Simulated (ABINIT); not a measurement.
**Run report: MgTe, dielectric calculation (part 2 of 2)**

MgTe (Fm-3m, 2 atoms in the cell); Kohn-Sham DFT of a periodic cell, PBE, PseudoDojo NC SR PBE v0.4.1 standard, no spin polarisation (ABINIT 10.8.3); cutoff 1088.46 eV, 4×4×4 k-mesh, fixed occupations. The structure derives from a Materials Project entry.

Geometry of the input (Å; fractional positions):
```
0.0000  2.9724  2.9724
2.9724  0.0000  2.9724
2.9724  2.9724  0.0000
Te 0.5000  0.5000  0.5000
Mg 0.0000  0.0000  0.0000
```

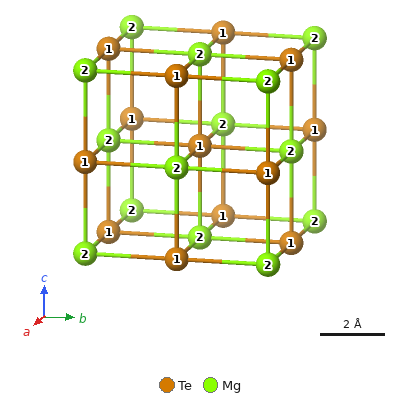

The structure as given in the input (ball-and-stick view of the cell 4 times as large as that of the calculation, set on its symmetry axes, seen slightly off an axis; atoms are numbered from 1 in the order of the input). An atom can appear more than once, as a periodic image.

## The program's output, continued
```
 Exchange-correlation functional for the present dataset will be:
  GGA: Perdew-Burke-Ernzerhof functional - ixc=11
  J.P.Perdew, K.Burke, M.Ernzerhof, PRL 77, 3865 (1996)

 Real(R)+Recip(G) space primitive vectors, cartesian coordinates (Bohr,Bohr^-1):
 R(1)=  0.0000000  5.6170129  5.6170129  G(1)= -0.0890153  0.0890153  0.0890153
 R(2)=  5.6170129  0.0000000  5.6170129  G(2)=  0.0890153 -0.0890153  0.0890153
 R(3)=  5.6170129  5.6170129  0.0000000  G(3)=  0.0890153  0.0890153 -0.0890153
 Unit cell volume ucvol=  3.5444288E+02 bohr^3
 Angles (23,13,12)=  6.00000000E+01  6.00000000E+01  6.00000000E+01 degrees
 setup1 : take into account q-point for computing boxcut.

 getcut: wavevector=  0.0000  0.0000  0.0000  ngfft=  48  48  48
         ecut(hartree)=     40.000   => boxcut(ratio)=   2.12239
--------------------------------------------------------------------------------

 ==>  initialize data related to q vector <==

 The list of irreducible perturbations for this q vector is:
    1)    idir= 1    ipert=   3
    2)    idir= 2    ipert=   3
    3)    idir= 3    ipert=   3

================================================================================

--------------------------------------------------------------------------------
 Perturbation wavevector (in red.coord.)   0.000000  0.000000  0.000000
 Perturbation : derivative vs k along direction   1
 The set of symmetries contains only one element for this perturbation.
 symkpt : not enough symmetry to change the number of k points.

--------------------------------------------------------------------------------

--------------------------------------------------------------------------------

 Initialisation of the first-order wave-functions :
  ireadwf=   0

--- !BeginCycle
iteration_state: {dtset: 2, }
solver: {iscf: -3, nstep: 80, nline: 4, wfoptalg: 0, }
tolerances: {tolwfr: 1.00E-18, }
...

     iter   2DEtotal(Ha)        deltaE(Ha) residm    vres2
-ETOT  1  -46.623466539839     -4.662E+01 1.417E-01 0.000E+00
 ETOT  2  -46.658927256014     -3.546E-02 1.980E-04 0.000E+00
 ETOT  3  -46.658949922351     -2.267E-05 4.265E-06 0.000E+00
 ETOT  4  -46.658949985842     -6.349E-08 1.121E-08 0.000E+00
 ETOT  5  -46.658949986158     -3.164E-10 1.795E-10 0.000E+00
 ETOT  6  -46.658949986160     -1.968E-12 8.162E-13 0.000E+00
 ETOT  7  -46.658949986160     -1.421E-14 9.737E-15 0.000E+00
 ETOT  8  -46.658949986160     -1.421E-14 6.453E-17 0.000E+00
 ETOT  9  -46.658949986160      2.132E-14 9.979E-19 0.000E+00

 At SCF step    9   max residual=  9.98E-19 < tolwfr=  1.00E-18 =>converged.
================================================================================

 ----iterations are completed or convergence reached----

 Mean square residual over all n,k,spin=   50.436E-20; max=  99.793E-20
 dfpt_looppert : ek2=    4.8799289692E+01
          f-sum rule ratio=    1.0020266525E+00
 Expectation of eigenvalue derivatives (hartree) for nkpt= 128  k points:
  (in case of degenerate eigenvalues, averaged derivative)
 kpt#   1, nband= 13, wtk=  0.00781, kpt= -0.1250 -0.2500  0.0000 (reduced coord)
  -0.00000    0.00001    0.00001    0.00001    0.00007   -0.00007    0.00016   -0.00014
  -0.00011   -0.02378   -0.10172    0.13052    0.19624
 prteigrs : prtvol=0 or 1, do not print more k-points.

 2DEtotal=   -0.4665894999E+02 Ha. Also 2DEtotal=   -0.126965470991E+04 eV
    (  non-var. 2DEtotal :   -4.6658949985E+01 Ha)

--------------------------------------------------------------------------------
 Perturbation wavevector (in red.coord.)   0.000000  0.000000  0.000000
 Perturbation : derivative vs k along direction   2
 The set of symmetries contains only one element for this perturbation.
 symkpt : not enough symmetry to change the number of k points.

--------------------------------------------------------------------------------

--------------------------------------------------------------------------------

 Initialisation of the first-order wave-functions :
  ireadwf=   0

--- !BeginCycle
iteration_state: {dtset: 2, }
solver: {iscf: -3, nstep: 80, nline: 4, wfoptalg: 0, }
tolerances: {tolwfr: 1.00E-18, }
...

     iter   2DEtotal(Ha)        deltaE(Ha) residm    vres2
-ETOT  1  -46.623466539645     -4.662E+01 1.417E-01 0.000E+00
 ETOT  2  -46.658927255820     -3.546E-02 1.980E-04 0.000E+00
 ETOT  3  -46.658949922157     -2.267E-05 4.265E-06 0.000E+00
 ETOT  4  -46.658949985648     -6.349E-08 1.121E-08 0.000E+00
 ETOT  5  -46.658949985964     -3.164E-10 1.795E-10 0.000E+00
 ETOT  6  -46.658949985966     -1.990E-12 8.162E-13 0.000E+00
 ETOT  7  -46.658949985966     -1.421E-14 9.737E-15 0.000E+00
 ETOT  8  -46.658949985966      7.105E-15 6.453E-17 0.000E+00
 ETOT  9  -46.658949985966      0.000E+00 9.955E-19 0.000E+00

 At SCF step    9   max residual=  9.96E-19 < tolwfr=  1.00E-18 =>converged.
================================================================================

 ----iterations are completed or convergence reached----

 Mean square residual over all n,k,spin=   50.411E-20; max=  99.552E-20
 dfpt_looppert : ek2=    4.8799289692E+01
          f-sum rule ratio=    1.0020266525E+00
 Expectation of eigenvalue derivatives (hartree) for nkpt= 128  k points:
  (in case of degenerate eigenvalues, averaged derivative)
 kpt#   1, nband= 13, wtk=  0.00781, kpt= -0.1250 -0.2500  0.0000 (reduced coord)
  -0.00000    0.00010    0.00004    0.00003   -0.00002   -0.00005   -0.00008   -0.00014
  -0.00018   -0.10926    0.44256    0.07057    0.07334
 prteigrs : prtvol=0 or 1, do not print more k-points.

 2DEtotal=   -0.4665894999E+02 Ha. Also 2DEtotal=   -0.126965470990E+04 eV
    (  non-var. 2DEtotal :   -4.6658949985E+01 Ha)

--------------------------------------------------------------------------------
 Perturbation wavevector (in red.coord.)   0.000000  0.000000  0.000000
 Perturbation : derivative vs k along direction   3
 The set of symmetries contains only one element for this perturbation.
 symkpt : not enough symmetry to change the number of k points.

--------------------------------------------------------------------------------

--------------------------------------------------------------------------------

 Initialisation of the first-order wave-functions :
  ireadwf=   0

--- !BeginCycle
iteration_state: {dtset: 2, }
solver: {iscf: -3, nstep: 80, nline: 4, wfoptalg: 0, }
tolerances: {tolwfr: 1.00E-18, }
...

     iter   2DEtotal(Ha)        deltaE(Ha) residm    vres2
-ETOT  1  -46.623466539450     -4.662E+01 1.417E-01 0.000E+00
 ETOT  2  -46.658927255625     -3.546E-02 1.980E-04 0.000E+00
 ETOT  3  -46.658949921963     -2.267E-05 4.265E-06 0.000E+00
 ETOT  4  -46.658949985454     -6.349E-08 1.121E-08 0.000E+00
 ETOT  5  -46.658949985770     -3.164E-10 1.795E-10 0.000E+00
 ETOT  6  -46.658949985772     -1.918E-12 8.162E-13 0.000E+00
 ETOT  7  -46.658949985772     -7.105E-15 9.737E-15 0.000E+00
 ETOT  8  -46.658949985772      1.421E-14 6.453E-17 0.000E+00
 ETOT  9  -46.658949985772      1.421E-14 9.955E-19 0.000E+00

 At SCF step    9   max residual=  9.96E-19 < tolwfr=  1.00E-18 =>converged.
================================================================================

 ----iterations are completed or convergence reached----

 Mean square residual over all n,k,spin=   50.403E-20; max=  99.552E-20
 dfpt_looppert : ek2=    4.8799289692E+01
          f-sum rule ratio=    1.0020266524E+00
 Expectation of eigenvalue derivatives (hartree) for nkpt= 128  k points:
  (in case of degenerate eigenvalues, averaged derivative)
 kpt#   1, nband= 13, wtk=  0.00781, kpt= -0.1250 -0.2500  0.0000 (reduced coord)
   0.00000   -0.00005   -0.00002   -0.00002   -0.00003    0.00006   -0.00004    0.00014
   0.00014    0.06652   -0.17042   -0.10055   -0.13479
 prteigrs : prtvol=0 or 1, do not print more k-points.

 2DEtotal=   -0.4665894999E+02 Ha. Also 2DEtotal=   -0.126965470989E+04 eV
    (  non-var. 2DEtotal :   -4.6658949984E+01 Ha)
================================================================================

 ---- first-order wavefunction calculations are completed ----

 Total localisation tensor (bohr^2) in cartesian coordinates
  WARNING : still subject to testing - especially symmetries.
      direction              matrix element
   alpha     beta       real part   imaginary part
     1        1       1.4772244384    0.0000000000
     1        2       0.7386122192    0.0000000000
     1        3       0.7386122192    0.0000000000
     2        1       0.7386122192    0.0000000000
     2        2       1.4772244384   -0.0000000000
     2        3       0.7386122192   -0.0000000000
     3        1       0.7386122192    0.0000000000
     3        2       0.7386122192   -0.0000000000
     3        3       1.4772244384   -0.0000000000

 respfn : d/dk was computed, but no 2DTE, so no DDB output.

================================================================================
== DATASET  3 ==================================================================

--- !DatasetInfo
iteration_state: {dtset: 3, }
dimensions: {natom: 2, nkpt: 128, mband: 13, nsppol: 1, nspinor: 1, nspden: 1, mpw: 4294, }
cutoff_energies: {ecut:  40.0, pawecutdg:  -1.0, }
electrons: {nelect:   2.60000000E+01, charge:   0.00000000E+00, occopt:   1.00000000E+00, tsmear:   1.00000000E-02, }
meta: {optdriver: 1, rfelfd: 3, }
...

 mkfilename : getwfk/=0, take file _WFK from output of DATASET   1.

 mkfilename : getddk/=0, take file _1WF from output of DATASET   2.

 Exchange-correlation functional for the present dataset will be:
  GGA: Perdew-Burke-Ernzerhof functional - ixc=11
  J.P.Perdew, K.Burke, M.Ernzerhof, PRL 77, 3865 (1996)

 Real(R)+Recip(G) space primitive vectors, cartesian coordinates (Bohr,Bohr^-1):
 R(1)=  0.0000000  5.6170129  5.6170129  G(1)= -0.0890153  0.0890153  0.0890153
 R(2)=  5.6170129  0.0000000  5.6170129  G(2)=  0.0890153 -0.0890153  0.0890153
 R(3)=  5.6170129  5.6170129  0.0000000  G(3)=  0.0890153  0.0890153 -0.0890153
 Unit cell volume ucvol=  3.5444288E+02 bohr^3
 Angles (23,13,12)=  6.00000000E+01  6.00000000E+01  6.00000000E+01 degrees
 setup1 : take into account q-point for computing boxcut.

 getcut: wavevector=  0.0000  0.0000  0.0000  ngfft=  48  48  48
         ecut(hartree)=     40.000   => boxcut(ratio)=   2.12239
--------------------------------------------------------------------------------

 ==>  initialize data related to q vector <==

 The list of irreducible perturbations for this q vector is:
    1)    idir= 1    ipert=   4

================================================================================

 The perturbation idir=   2  ipert=   4 is
 symmetric of a previously calculated perturbation.
 So, its SCF calculation is not needed.

 The perturbation idir=   3  ipert=   4 is
 symmetric of a previously calculated perturbation.
 So, its SCF calculation is not needed.

--------------------------------------------------------------------------------
 Perturbation wavevector (in red.coord.)   0.000000  0.000000  0.000000
 Perturbation : homogeneous electric field along direction   1
 The set of symmetries contains only one element for this perturbation.
 symkpt : not enough symmetry to change the number of k points.

--------------------------------------------------------------------------------

--------------------------------------------------------------------------------

 Initialisation of the first-order wave-functions :
  ireadwf=   0

--- !BeginCycle
iteration_state: {dtset: 3, }
solver: {iscf: 7, nstep: 80, nline: 4, wfoptalg: 0, }
tolerances: {tolvrs: 1.00E-10, }
...

     iter   2DEtotal(Ha)        deltaE(Ha) residm    vres2
-ETOT  1  -197.30179095985     -1.973E+02 6.373E+00 1.217E+05
 ETOT  2  -213.86718243108     -1.657E+01 5.698E-02 6.224E+03
 ETOT  3  -215.22988005451     -1.363E+00 3.864E-03 4.294E+02
 ETOT  4  -215.36294539230     -1.331E-01 1.690E-04 8.068E+00
 ETOT  5  -215.36452857931     -1.583E-03 1.893E-06 8.175E-02
 ETOT  6  -215.36454113452     -1.256E-05 3.777E-08 1.924E-03
 ETOT  7  -215.36454148405     -3.495E-07 8.442E-10 2.059E-05
 ETOT  8  -215.36454149022     -6.171E-09 7.915E-12 4.188E-07
 ETOT  9  -215.36454149029     -7.563E-11 8.015E-14 1.259E-08
 ETOT 10  -215.36454149029     -2.586E-12 7.633E-15 2.288E-09
 ETOT 11  -215.36454149029      1.137E-12 7.954E-16 1.473E-11

 At SCF step   11       vres2   =  1.47E-11 < tolvrs=  1.00E-10 =>converged.
-open ddk wf file :runo_DS2_1WF7
-open ddk wf file :runo_DS2_1WF8
-open ddk wf file :runo_DS2_1WF9
================================================================================

 ----iterations are completed or convergence reached----

 Mean square residual over all n,k,spin=   13.517E-17; max=  79.539E-17

 2DEtotal=   -0.2153645415E+03 Ha. Also 2DEtotal=   -0.586036772218E+04 eV
    (  non-var. 2DEtotal :   -2.1536454164E+02 Ha)
================================================================================

 ---- first-order wavefunction calculations are completed ----

 ==> Compute Derivative Database <==
 The violation of the charge neutrality conditions
 by the effective charges is as follows :
    atom        electric field
 displacement     direction
       1               1       -0.051847        0.000000
       1               2       -0.000000        0.000000
       1               3        0.000000        0.000000
       2               1       -0.000000        0.000000
       2               2       -0.051847        0.000000
       2               3       -0.000000        0.000000
       3               1        0.000000        0.000000
       3               2        0.000000        0.000000
       3               3       -0.051847        0.000000

 Effective charge tensors after
 imposition of the charge neutrality (if requested by user),
 and eventual restriction to some part :
   atom    displacement
         1         1   -2.758637E+00   -1.745594E-15    1.721222E-15
         1         2   -3.521951E-15   -2.758637E+00   -1.744997E-15
         1         3    3.521951E-15    1.745594E-15   -2.758637E+00
         2         1    2.758637E+00    1.745594E-15   -1.721222E-15
         2         2    3.521951E-15    2.758637E+00    1.744997E-15
         2         3   -3.521951E-15   -1.745594E-15    2.758637E+00
 Now, the imaginary part of the dynamical matrix is zeroed

  Dielectric tensor, in cartesian coordinates,
     j1       j2             matrix element
  dir pert dir pert     real part    imaginary part

   1    4   1    4         9.1363130083        -0.0000000000

   2    4   2    4         9.1363130083        -0.0000000000

   3    4   3    4         9.1363130083        -0.0000000000

  Effective charges, in cartesian coordinates,
  (from electric field response)
   if specified in the inputs, charge neutrality has been imposed
     j1       j2             matrix element
  dir pert dir pert     real part    imaginary part

   1    1   1    4        -2.7586368111         0.0000000000
   1    2   1    4         2.7586368111         0.0000000000

   2    1   2    4        -2.7586368111         0.0000000000
   2    2   2    4         2.7586368111         0.0000000000

   3    1   3    4        -2.7586368111         0.0000000000
   3    2   3    4         2.7586368111         0.0000000000

== END DATASET(S) ==============================================================
================================================================================

 -outvars: echo values of variables after computation  --------
            acell      7.9436558286E+00  7.9436558286E+00  7.9436558286E+00 Bohr
           etotal1    -1.6431474695E+02
           etotal2    -4.6658949986E+01
           etotal3    -2.1536454149E+02
            fcart1    -0.0000000000E+00 -0.0000000000E+00 -0.0000000000E+00
                      -0.0000000000E+00 -0.0000000000E+00 -0.0000000000E+00
            fcart3     0.0000000000E+00  0.0000000000E+00  0.0000000000E+00
                       0.0000000000E+00  0.0000000000E+00  0.0000000000E+00
            rprim      0.0000000000E+00  7.0710678120E-01  7.0710678120E-01
                       7.0710678120E-01  0.0000000000E+00  7.0710678120E-01
                       7.0710678120E-01  7.0710678120E-01  0.0000000000E+00
           strten1    -2.3874044348E-05 -2.3874044348E-05 -2.3874044348E-05
                       0.0000000000E+00  0.0000000000E+00  0.0000000000E+00
           strten3     0.0000000000E+00  0.0000000000E+00  0.0000000000E+00
                       0.0000000000E+00  0.0000000000E+00  0.0000000000E+00
           xangst      2.9723952201E+00  2.9723952201E+00  2.9723952201E+00
                       0.0000000000E+00  0.0000000000E+00  0.0000000000E+00
             xred      5.0000000000E-01  5.0000000000E-01  5.0000000000E-01
                       0.0000000000E+00  0.0000000000E+00  0.0000000000E+00
 Calculation completed.
```

## File anaddb.abo
```
.Version 10.8.3 of ANADDB
================================================================================

 -outvars_anaddb: echo values of input variables ----------------------

 Flags :
     dieflag         2
 Miscellaneous information :
         asr         1

================================================================================

 read the DDB information and perform some checks

  ==== Info on the Cryst% object ====
 Real(R)+Recip(G) space primitive vectors, cartesian coordinates (Bohr,Bohr^-1):
 R(1)=  0.0000000  5.6170129  5.6170129  G(1)= -0.0890153  0.0890153  0.0890153
 R(2)=  5.6170129  0.0000000  5.6170129  G(2)=  0.0890153 -0.0890153  0.0890153
 R(3)=  5.6170129  5.6170129  0.0000000  G(3)=  0.0890153  0.0890153 -0.0890153
 Unit cell volume ucvol=  3.5444288E+02 bohr^3
 Angles (23,13,12)=  6.00000000E+01  6.00000000E+01  6.00000000E+01 degrees
 Time-reversal symmetry is present
 Reduced atomic positions [iatom, xred, symbol]:
    1)    0.5000000  0.5000000  0.5000000  Te
    2)    0.0000000  0.0000000  0.0000000  Mg

 DDB file with 3 blocks has been read.

================================================================================

 Dielectric Tensor and Effective Charges

 anaddb : Zero the imaginary part of the Dynamical Matrix at Gamma,
   and impose the ASR on the effective charges

 The violation of the charge neutrality conditions
 by the effective charges is as follows :
    atom        electric field
 displacement     direction
       1               1       -0.051847        0.000000
       1               2       -0.000000        0.000000
       1               3       -0.000000        0.000000
       2               1       -0.000000        0.000000
       2               2       -0.051847        0.000000
       2               3        0.000000        0.000000
       3               1        0.000000        0.000000
       3               2        0.000000        0.000000
       3               3       -0.051847        0.000000

 Effective charge tensors after
 imposition of the charge neutrality (if requested by user),
 and eventual restriction to some part :
   atom    displacement
         1         1   -2.758637E+00   -2.112376E-16   -2.101538E-16
         1         2   -2.112376E-16   -2.758637E+00    2.123213E-16
         1         3    2.112376E-16    2.112376E-16   -2.758637E+00
         2         1    2.758637E+00    2.112376E-16    2.101538E-16
         2         2    2.112376E-16    2.758637E+00   -2.123213E-16
         2         3   -2.112376E-16   -2.112376E-16    2.758637E+00
 Now, the imaginary part of the dynamical matrix is zeroed

================================================================================

 anaddb : the run completed successfully.
```

The ABINIT run behind this (2 atoms in its input) took 3 min on 4 MPI ranks of Arm Neoverse V2. The host was shared with other jobs, which can slow a run.
